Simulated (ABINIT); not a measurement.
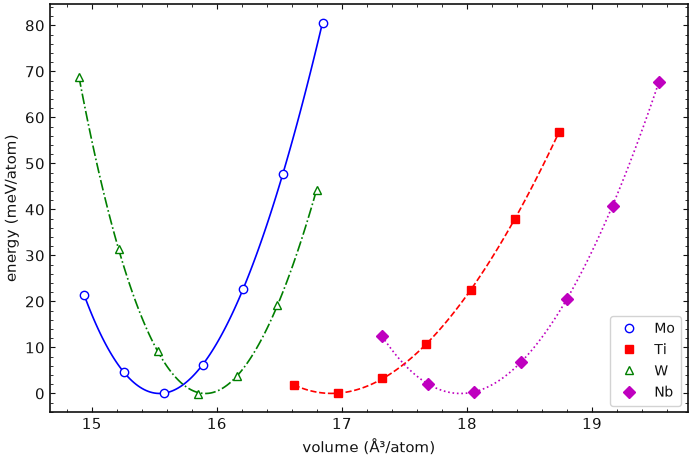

Plotted: energy against volume, with one curve for each element, for Mo, Nb, Ti and W (all in space group Im-3m (No. 229)).

Computed with ABINIT 10.8.3: plane-wave DFT, no spin polarisation; energies at scaled volumes of the given cell, shape and fractions fixed, counted from the fit's minimum, third-order Birch-Murnaghan fit. Level: PW91 with D4.

occupations Fermi–Dirac; smearing width 0.05 eV; potentials JTH PAW PBE v2.0.

Settings that differ: Mo: wave cutoff 408 eV, k mesh 12×12×12; Ti: wave cutoff 408 eV, k mesh 11×11×11; W: wave cutoff 408 eV, k mesh 12×12×12; Nb: wave cutoff 435 eV, k mesh 11×11×11.

> Order the curves by fitted equilibrium volume, smallest first.

Mo 15.542, W 15.908, Ti 16.917, Nb 17.948 Å³/atom.

> Order the curves by fitted bulk modulus, smallest first.

Ti 108.3, Nb 173.8, Mo 273.2, W 310.5 GPa.

Caveats: pressures at fixed basis lie under the slope of the energies; the cutoff is too low for a sound stress, which is left out (W).

Cost: 4 timed runs behind this (PW91+D4 equation of state) took 60 to 89 s of wall time each, on one thread of Arm Neoverse V1. The hosts were shared with other jobs, which can slow a run.
